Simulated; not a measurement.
## Run report: BN, geometry relaxation

BN (R3m, 2 atoms in the cell), computed with DFT PBE+D3(BJ), scalar-relativistic, plane waves, PAW, no spin polarisation.

The structure derives from a Materials Project entry. Figures and captions count atoms from 1; the log counts them from 0 in places.

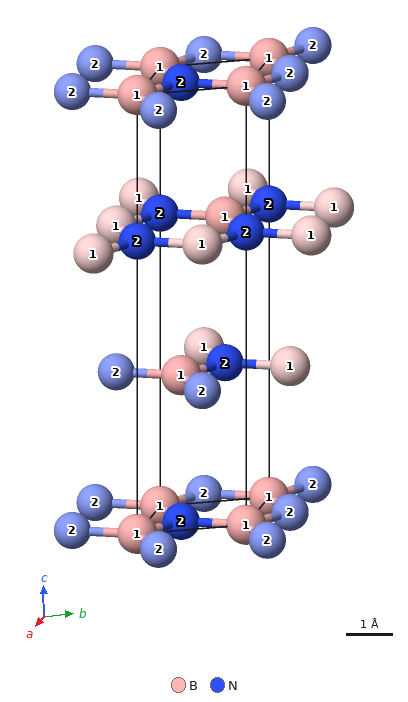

**Figure 1.** The structure as given in the input (ball-and-stick view of the cell 3 times as large as that of the calculation, set on its symmetry axes, seen slightly off an axis; neighbours outside the cell are drawn fainter; atoms are numbered from 1 in the order of the input).

## Results in brief

- outcome: converged
- space group (tolerance 0.01 Å): R3m (160)
- electrons treated: 8
- free energy: −542.6869 eV
- Fermi energy: 4.784 eV
- gap on the k-point mesh: 4.24 eV
- pressure: 0.00 GPa
- final volume: 17.92 Å³
- largest force (length of the vector) at the end: under 0.001 eV/Å
- final cell: a = 3.598 Å, b = 3.598 Å, c = 3.598 Å, α = 40.77°, β = 40.77°, γ = 40.77°
- hardware: 1 thread of AMD EPYC (Zen 5), 128 GiB of memory available, shared host
- wall time: 4.7 s
- peak memory: 0.36 GiB

## Input file
```yaml
crystal:
  lattice:
    - [1.2530569, 0.7234527385, 3.2948845722]
    - [-1.2530569, 0.7234527385, 3.2948845722]
    - [0.0, -1.4469054771, 3.2948845722]
  atoms:
    - { symbol: B, position: [0.9996975446, 0.9996975446, 0.9996975446] }
    - { symbol: "N", position: [0.3327354554, 0.3327354554, 0.3327354554] }
basis:
  ecutwfc: 420
kpoints:
  mp_grid: { grid: [12, 12, 12] }
hamiltonian:
  xc: pbe
  dispersion: d3bj
scf:
  occupations: { method: fixed }
output:
  forces: true
  stress: true
  eigenvalues: true
  write_density: true
  write_potential: true
  elf: true
  volumetric_format: npy
relax:
  adjacent_minimum: "off"
  f_tol: 0.001
  max_steps: 60
  cell: { stress_tol: 0.01 }
```

Run as:
```bash
dft run input.yaml --threads 1 --pin off --max-ram 2560MiB --backend cpu --events-out ev --progress --plain --runs-dir out
```

## What the program printed
```
basis.fft_grid_basis auto: the FFT boxes are laid along the combinations [[1, -1, 0], [0, 1, 0], [0, -1, 1]] of the cell's own vectors, 2.506, 3.599 and 2.506 Å long. The dense box has 18×25×18 points. Along the cell's own vectors, as sized, it would have 25×25×25, 1.93 times as many. Of the 6 symmetry operations that the crystal satisfies within crystal.symmetry.tolerance (time reversal apart; of a slab, those that keep its plane) the dense box along the cell's own vectors carries 6, and the one as laid loses 4 of those. basis.fft_grid_basis: typed keeps the cell's own vectors: state it where this run's energies or levels are differenced outside the engine with another run's, or held beside a run that keeps those vectors. Those combinations have planes normal to reciprocal vector 3, as the cell's own vectors have. Each planar average written beside output.write_density, output.write_potential has a row for each plane of the box: 18. The volumetric files lie along those combinations, not along the cell's own vectors: a cube or XSF file states them, and fields.json those of NumPy files.
Engine: dft, x86_64-unknown-linux-gnu
Pseudopotentials: kind: paw
Pseudopotential: B, paw, valence charge 3, recommended cutoff 420 eV (normal), B.paw
Pseudopotential: N, paw, valence charge 5, recommended cutoff 420 eV (normal), N.paw
Functional definition: PBE
  parameter kappa = 0.804
  parameter beta = 0.06672455060314922
  exchange = pbe_x(kappa = kappa, mu = beta*pi^2/3)
  correlation = pbe_c(beta = beta)
Crystal: 2 atoms, lattice volume = 17.921 Å³
Basis set: ecut = 420 eV, 347 PW (Γ), FFT grids on a1−a2, a2, −a2+a3, exchange–correlation on 36×50×36 points (8 copies of the dense FFT grid, shifted against one another)
Bands: 8, of which v1, the nominal top of the filled ones, is band 4 counted from 1 (3 counted from 0)
Symmetry: 6 space group operations
Space group: R3m (ITA 160), of the structure as read, at distance tolerance 2.6e-5 Å
k-points: 189 of 1728 (time reversal used)
Non-local potential: B, projectors of the file, l = 0: 2, l = 1: 2, l = 2: 1
Non-local potential: N, projectors of the file, l = 0: 2, l = 1: 2, l = 2: 1
PAW form: soft (Blöchl's): semilocal exchange-correlation on the pseudo side does not see the compensation charge
PAW one-centre angular grid: B, 110 points (default); XC on 64 Gauss nodes
PAW one-centre angular grid: N, 110 points (default); XC on 64 Gauss nodes
Initial density: superposition of atomic densities (neutral atoms: chi_scale 0, normalization atom), corrected by the library's trained network
Initial wavefunctions: pseudopotential atomic-orbital guess
Functional: x = pbe(κ = 0.804, μ = 0.2195149727645171), c = pbe(β = 0.06672455060314922)
SCF iter   1: F=—  HF=-542.685750 eV  |F-HF|=—  |Δ(HF+E_count)|=         —  Δρ=1.66e-3  dr2=1.75e-4  ethr=1.77e-3  ⟨swp⟩=4.0  Hψ=8558  notcnv=0  defer=303
preconditioner: auto → none  [insulator: Δε(μ)=4.228 eV  Ē_g=18.620 eV  n_scr=2 (ndim 8)  ℏωp=24.8 eV  f_vac=0.000  ε∞_Penn≈2.8]
SCF iter   2: F=—  HF=-542.686660 eV  |F-HF|=—  |Δ(HF+E_count)|=   9.10e-4  Δρ=8.57e-4  dr2=3.09e-5  ethr=2.19e-6  ⟨swp⟩=2.0  Hψ=4165  notcnv=0  defer=371
SCF iter   3: F=—  HF=-542.686826 eV  |F-HF|=—  |Δ(HF+E_count)|=   1.66e-4  Δρ=4.23e-4  dr2=6.86e-6  ethr=3.86e-7  ⟨swp⟩=2.0  Hψ=2414  notcnv=0  defer=326
SCF iter   4: F=—  HF=-542.686880 eV  |F-HF|=—  |Δ(HF+E_count)|=   5.46e-5  Δρ=4.36e-5  dr2=1.90e-7  ethr=8.57e-8  ⟨swp⟩=2.0  Hψ=2616  notcnv=0  defer=376
iter 5 did not close the SCF: its close was put off for the readings that it lacked (scf_convergence_deferred on its scf_iter line)
SCF iter   5: F=-542.686880 eV  HF=-542.686880 eV  |F-HF|=2.66e-8  |Δ(HF+E_count)|=   3.56e-9  Δρ=1.57e-5  dr2=1.85e-8  ethr=2.38e-9  ⟨swp⟩=2.0  Hψ=2268  notcnv=0  defer=376
SCF iter   6: F=-542.686880 eV  HF=-542.686880 eV  |F-HF|=2.25e-10  |Δ(HF+E_count)|=   3.14e-8  Δρ=2.57e-6  dr2=5.71e-10  ethr=2.31e-10  ⟨swp⟩=8.0  Hψ=10490  notcnv=0
SCF 1 converged in 6 iterations: F = -542.686880 eV  dr2 = 5.71e-10
  greatest PAW one-centre occupation: 0.797 electrons in one spin orbital (limit 2), on the N atom at site 1 (counted from 0), in its partial waves of l = 0
relax step   1: F+E_penalty+E_count = -542.68688033 eV  Δ(F+E_penalty+E_count) = +0.000e0 eV  max|allowed force component| = 4.874e-5 eV/Å  Δτ_max = 0.0000 Å  P = -0.006 GPa  Ω = 17.921 Å³  (6 SCF iters, dr2 threshold 1.00e-7 eV, accepted)
Crystal: 2 atoms, lattice volume = 17.916 Å³
Initial density: handed on by an earlier stage of this run
Initial wavefunctions: those handed on with the density
iter 1 solved again at ethr=4.78e-9 eV; its pass at ethr=3.10e-3 eV (dr2=3.82e-7 eV) is discarded
SCF iter   1: F=—  HF=-542.686892 eV  |F-HF|=—  |Δ(HF+E_count)|=         —  Δρ=3.53e-5  dr2=3.12e-7  ethr=4.78e-9  ⟨swp⟩=2.0  Hψ=11044  notcnv=0
preconditioner: auto → none  [insulator: Δε(μ)=4.237 eV  Ē_g=18.623 eV  n_scr=2 (ndim 8)  ℏωp=24.8 eV  f_vac=0.000  ε∞_Penn≈2.8]
SCF iter   2: F=—  HF=-542.686902 eV  |F-HF|=—  |Δ(HF+E_count)|=   1.01e-5  Δρ=1.83e-5  dr2=4.13e-8  ethr=3.90e-9  ⟨swp⟩=2.5  Hψ=2196  notcnv=0
SCF iter   3: F=—  HF=-542.686902 eV  |F-HF|=—  |Δ(HF+E_count)|=   3.87e-9  Δρ=6.46e-6  dr2=7.28e-9  ethr=5.16e-10  ⟨swp⟩=2.2  Hψ=2142  notcnv=0
SCF iter   4: F=-542.686902 eV  HF=-542.686902 eV  |F-HF|=2.39e-10  |Δ(HF+E_count)|=   2.21e-9  Δρ=1.68e-6  dr2=2.24e-10  ethr=9.93e-12  ⟨swp⟩=5.8  Hψ=10127  notcnv=0
SCF 2 converged in 4 iterations: F = -542.686902 eV  dr2 = 2.24e-10
relax step   2: F+E_penalty+E_count = -542.68690233 eV  Δ(F+E_penalty+E_count) = -2.200e-5 eV  max|allowed force component| = 1.426e-4 eV/Å  Δτ_max = 0.0000 Å  P = -0.002 GPa  Ω = 17.916 Å³  energy of the carried Pulay correction = +2.162e-5 eV  (4 SCF iters, dr2 threshold 7.95e-10 eV, accepted)
Initial wavefunctions: pseudopotential atomic-orbital guess (no wavefunctions were taken with the density)
iter 1 solved again at ethr=5.79e-8 eV; its pass at ethr=3.10e-3 eV (dr2=4.63e-6 eV) is discarded
SCF iter   1: F=—  HF=-542.686859 eV  |F-HF|=—  |Δ(HF+E_count)|=         —  Δρ=4.08e-6  dr2=7.12e-10  ethr=5.79e-8  ⟨swp⟩=3.3  Hψ=13109  notcnv=0  defer=338
eigensolver tolerance schedule: the retry pair's looser diagonalisation over-reported the residual by 6500.15 of it (diagonalisation noise at 0.14 of the residual, at the tolerance the schedule requests for it); recorded, not acted on — ethr = c·dr2/N_el stays at c = 1.0e-1
preconditioner: auto → none  [insulator: Δε(μ)=4.237 eV  Ē_g=18.622 eV  n_scr=2 (ndim 8)  ℏωp=24.8 eV  f_vac=0.000  ε∞_Penn≈2.8]
SCF iter   2: F=—  HF=-542.686870 eV  |F-HF|=—  |Δ(HF+E_count)|=   1.01e-5  Δρ=1.91e-6  dr2=2.23e-10  ethr=8.90e-12  ⟨swp⟩=2.2  Hψ=2319  notcnv=0  defer=299
SCF iter   3: F=—  HF=-542.686870 eV  |F-HF|=—  |Δ(HF+E_count)|=  3.74e-10  Δρ=9.24e-7  dr2=3.48e-11  ethr=2.78e-12  ⟨swp⟩=2.7  Hψ=2266  notcnv=0  defer=299
SCF iter   4: F=—  HF=-542.686870 eV  |F-HF|=—  |Δ(HF+E_count)|=  1.16e-10  Δρ=1.33e-7  dr2=9.47e-13  ethr=4.36e-13 (applied; sched 1.00e-12)  ⟨swp⟩=2.2  Hψ=2213  notcnv=0  defer=299
SCF iter   5: F=-542.686870 eV  HF=-542.686870 eV  |F-HF|=1.14e-13  |Δ(HF+E_count)|=  2.50e-12  Δρ=2.29e-8  dr2=2.55e-14  ethr=1.00e-12  ⟨swp⟩=6.7  Hψ=7423  notcnv=0
SCF 3 converged in 5 iterations: F = -542.686870 eV  dr2 = 2.55e-14
relax step   3: F+E_penalty+E_count = -542.68686953 eV  Δ(F+E_penalty+E_count) = +3.280e-5 eV  max|allowed force component| = 1.540e-4 eV/Å  Δτ_max = 0.0000 Å  P = -0.004 GPa  Ω = 17.916 Å³  stress off target by 9.30e-3 GPa  SCF on the basis re-selected at this cell (its energy is not comparable with the rows above)  (5 SCF iters)
```

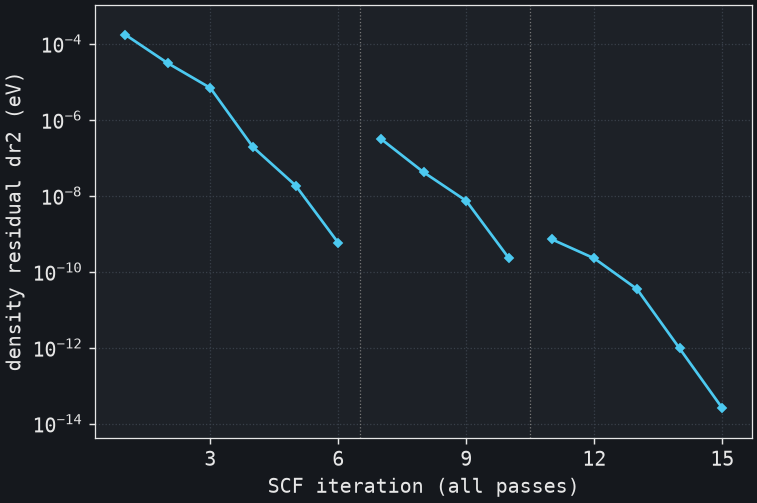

**Figure 2.** Convergence of the self-consistent field: density residual dr2 against the SCF iteration. The dotted lines part the SCF passes of the relaxation: geometry steps, rejected trials and re-solves on a re-selected basis. The passes take 6, 4 and 5 iterations.

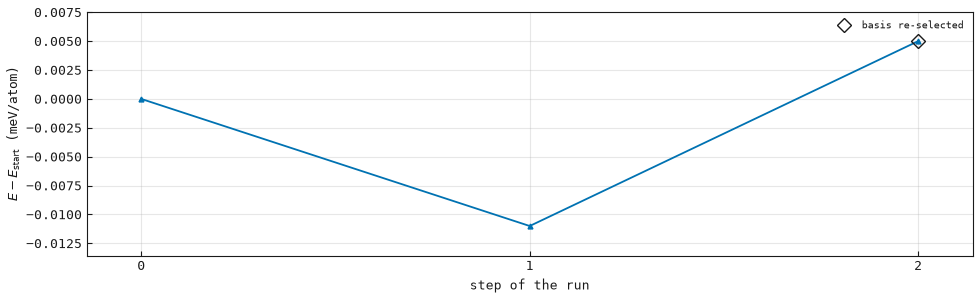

**Figure 3.** Progress of the relaxation, step by step (the first geometry is step 0 here and step 1 in the log). The atoms keep their places relative to the cell (all moves are under 0.005 Å). The space group stays R3m (No. 160). After 1 geometry step the energy has fallen by next to nothing (0.0 meV per atom). The pressure goes from −0.01 to 0.00 GPa. A last SCF at the same geometry on a re-selected plane-wave basis shifts the energy by +0.0 meV per atom. (Atoms are counted from 1 in the order of the input.)

```
basis re-selected at this cell: Δ(F+E_penalty+E_count) = +3.280e-5 eV, ΔP = -0.002 GPa vs the last step (what re-selecting the basis moved, of the pressure what is left beyond the Pulay correction that the steps carried, after the strain that the cell walked since its last selection, with what the two solves' SCF thresholds leave and, on support functions, any second-order correction that the steps lacked; it is no measure of the basis error at this ecutwfc). This SCF's stress stands 9.30e-3 GPa from its target on what of the cell is left free (relax.cell.stress_tol is 1.00e-2 GPa) and its largest allowed force component is 1.54e-4 eV/Å (relax.f_tol is 1.00e-3 eV/Å): within both
SCF converged after 5 iterations
Free energy (F): -542.686870 eV
Harris-Foulkes:  -542.686870 eV  (|F-HF|=1.14e-13)
Internal energy: -542.686870 eV  (E = F + TS)
E sigma→0 (E₀):  -542.686870 eV
Fermi energy:    4.783660 eV
--- Per-component energies (eV) ---
  E_band       = -18.421039
  E_kinetic    = 183.324654
  E_local      = -342.156360  (includes V_loc(G=0)·N_el)
  E_nonlocal   = 57.801854
  E_hartree    = 109.910539
  E_xc         = -92.194044
  E_vxc        = -114.384017  (∫ρ·V_xc dr)
  E_paw        = -206.805275  (= ΣΔE_a)
  E_vpaw       = -22.828349  (= ΣTr[D̂ρ^β])
  E_aug_tail   = 0.000100  (compensation charges beyond the density's cutoff)
  E_ewald      = -252.283608
  E_disp       = -0.284730  (pairwise vdW)
  E_smearing   = -0.000000  (= −TS)
  E_closure    = -0.000000  (closes the sum)
  Σ components = -542.686870   (vs F -542.686870, Δ=0.00e0)
--- Forces (eV/Å), atoms counted from 1 ---
  atom   1  B     -0.00000000    -0.00000000     0.00015404
  atom   2  N      0.00000000     0.00000000    -0.00015406
  max |Σ_I F_I| component: 1.78e-8 eV/Å
--- Stress (GPa, compression-positive) ---
       -0.001089       0.000000      -0.000000
        0.000000      -0.001089       0.000000
       -0.000000       0.000000      -0.009300
  P = ⅓ Tr σ = -0.0038 GPa (-0.038 kbar)
--- Band table (eV; the first three rows and the last of 189) ---
  k-point 0: bands = ["-12.9800", "0.7720", "3.5050", "3.5050", "10.1033", "16.4683", "16.4683", "17.9109"]
  k-point 1: bands = ["-12.8420", "0.9164", "2.9375", "3.2498", "10.3896", "16.3977", "17.0561", "17.4387"]
  k-point 2: bands = ["-12.4360", "1.3219", "1.5366", "2.6272", "11.1344", "16.1038", "16.3435", "18.6542"]
  k-point 188: bands = ["-12.6696", "-1.4184", "3.4833", "3.4833", "15.1511", "16.3830", "16.3830", "17.0771"]
--- Relaxed structure (2 steps of the walk, 2 accepted, 1 SCFs on fresh bases) ---
  F+E_penalty+E_count = -542.68686953 eV   max|allowed force component| = 1.540e-4 eV/Å   (the final SCF, on the basis selected at the relaxed cell)
  cell:  # Å, volume = 17.9162 Å³
    - [1.2530563126980914, 0.7234523994293413, 3.293925076071419]
    - [-1.2530563126980914, 0.7234523994293413, 3.293925076071419]
    - [1.9249451984698465e-33, -1.4469047989086676, 3.293925076060441]
  atoms:
    - { symbol: B, position: [0.999697341559825, 0.999697341559825, 0.9996973415598249] }
    - { symbol: N, position: [0.33273565844017505, 0.33273565844017505, 0.33273565844017505] }
```

## Trajectory as extended XYZ (Å, eV, eV/Å), 3 frames, from step=1 to step=3
```
2
Lattice="1.2531 0.7235 3.2949 -1.2531 0.7235 3.2949 0.0000 -1.4469 3.2949" Properties=species:S:1:pos:R:3:forces:R:3 step=1 energy=-542.68688 pressure_GPa=-0.01
B     0.0000    0.0000    9.8817    0.0000   0.0000   0.0000
N     0.0000    0.0000    3.2890    0.0000   0.0000   0.0001
2
Lattice="1.2531 0.7235 3.2939 -1.2531 0.7235 3.2939 0.0000 -1.4469 3.2939" Properties=species:S:1:pos:R:3:forces:R:3 step=2 energy=-542.68690 pressure_GPa=-0.00
B     0.0000    0.0000    9.8788    0.0000   0.0000   0.0001
N     0.0000    0.0000    3.2880    0.0000   0.0000  -0.0001
2
Lattice="1.2531 0.7235 3.2939 -1.2531 0.7235 3.2939 0.0000 -1.4469 3.2939" Properties=species:S:1:pos:R:3:forces:R:3 step=3 energy=-542.68687 pressure_GPa=-0.00
B     0.0000    0.0000    9.8788    0.0000   0.0000   0.0002
N     0.0000    0.0000    3.2880    0.0000   0.0000  -0.0002
```

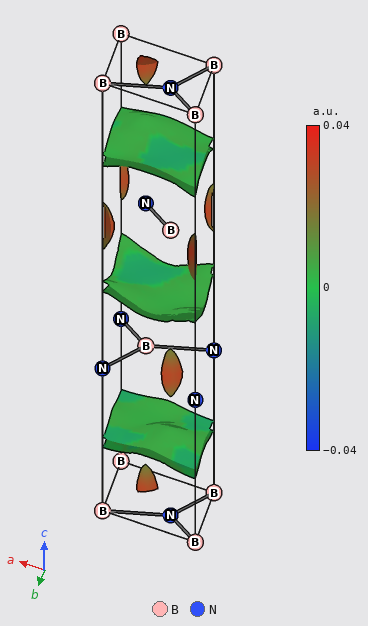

**Figure 4.** Non-covalent interaction (NCI) plot: the surface where the reduced density gradient is 0.5, for densities under 0.05 a.u., coloured by sign(λ₂)ρ; seen at an oblique angle. The outline is the cell set on symmetry axes. Sheets between layers or molecules: weak, van der Waals-like contact (green) (×3); inside the ring or cage of B and N: steric crowding (red) (×3). Core electrons are frozen (PAW), so the fields are smoothed inside the atomic spheres.

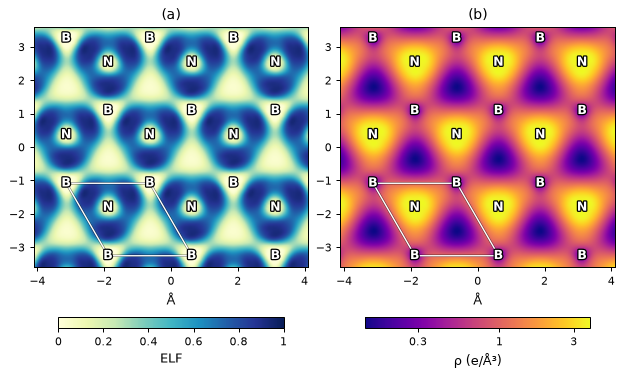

**Figure 5.** (a) ELF; (b) valence charge density (pseudo) on the (001) plane of the conventional cell. Atoms in the plane: B and N. Away from the nuclei the density in this plane falls to 0.14 e/Å³ at its lowest.
